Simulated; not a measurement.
The input:

```yaml
crystal:
  lattice:
    - [3.0, 0.0, 0.0]
    - [0.0, 3.0, 0.0]
    - [0.0, 0.0, 3.38]
  atoms:
    - { symbol: Ru, position: [0.5, 0.5, 0.5] }
    - { symbol: Nb, position: [0.0, 0.0, 0.0] }
hamiltonian:
  xc: lda
  pseudopotentials: { kind: paw }
kpoints:
  mp_grid: { grid: [7, 7, 6] }
  band_path:
    path:
      - [[0.0, 0.0, 0.0], [0.0, 0.5, 0.0], [0.5, 0.5, 0.0], [0.0, 0.0, 0.0], [0.0, 0.0, 0.5], [0.0, 0.5, 0.5], [0.5, 0.5, 0.5], [0.0, 0.0, 0.5]]
      - [[0.0, 0.5, 0.0], [0.0, 0.5, 0.5]]
      - [[0.5, 0.5, 0.0], [0.5, 0.5, 0.5]]
    npoints: 14
scf:
  occupations: { method: fermi_dirac, width: 0.05 }
  n_extra_bands: 6
output:
  forces: true
  stress: true
  eigenvalues: true
  fatbands: false
```

System: NbRu, space group P4/mmm (No. 123), 2 atoms in the cell.

Method: LDA, built-in PAW, no spin polarisation, no spin-orbit coupling, 7×7×6 k mesh, 420 eV cutoff, Fermi-Dirac smearing of 0.05 eV.

What will the band structure look like? The path is Γ–X–M–Γ–Z–R–A–Z|X–R|M–A.

A metal: 4 bands cross the Fermi level along this path. Bands cross the Fermi level on every line of the path. At A the nearest levels lie 0.30 eV below and 0.57 eV above the Fermi level.

The PAW data sets were made with another functional. The k mesh is thin for a metal, so its Fermi level is uncertain.

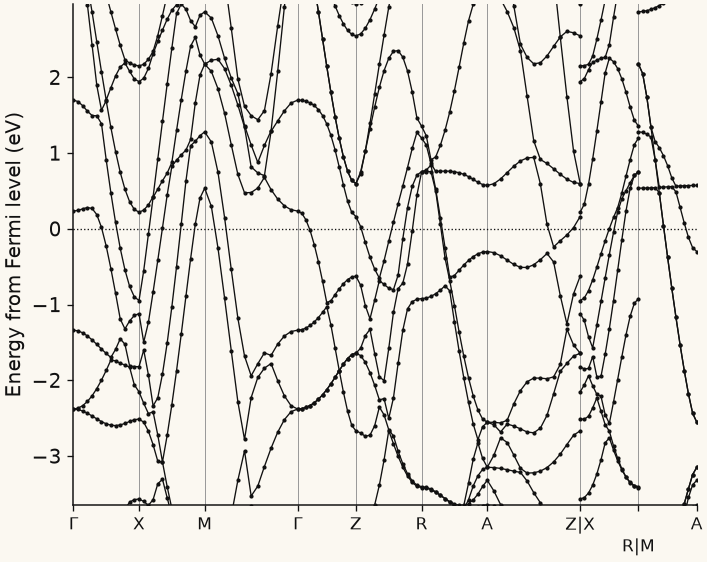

Band structure. Energies are counted from the Fermi level.

Time and hardware: the LDA band structure behind this (2 atoms in its input) needed 1.6 s on 2 threads of Arm Neoverse V2, with a peak memory of 0.29 GiB. The command was `dft run input.yaml --threads 2 --pin off --max-ram 5632MiB --backend cpu --events-out ev --progress --plain --runs-dir out`. The host was shared, and the program was a development build.
